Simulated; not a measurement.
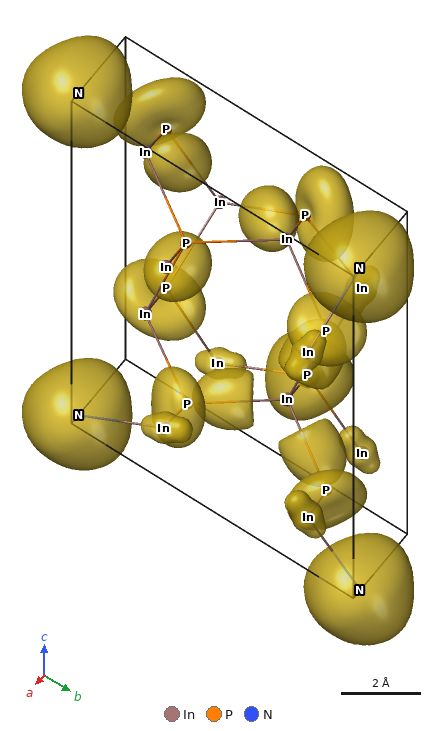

*In8P8N (cell with a defect). Isosurfaces of the spin density (up minus down) at +0.008 (yellow) and −0.008 e/Å³ (cyan), seen slightly off an axis. Sticks mark near contacts.*

Spin-polarised.

All numbers below come from DFT PBE, scalar-relativistic, plane waves, PAW.

In a PAW calculation such maps are meaningful between the atoms, not at the nuclei.

> Which atoms carry the moments, and with what signs?

The largest spin moments sit on N: +1.8 μB in one cell of 17 atoms, with smaller moments on other sites: P (up to +0.09 μB): with much of the spin spread outside that site. The cell of the calculation (17 atoms) carries 3.0 μB of net spin moment. Only one sign reaches the isovalue.

Run time: the PBE relaxation behind this (17 atoms in its input) took 98 s of wall time on 4 threads of virtual AMD Turin (Zen 5), with a peak memory of 1.6 GiB. The host was shared with other jobs. The program was a development build.
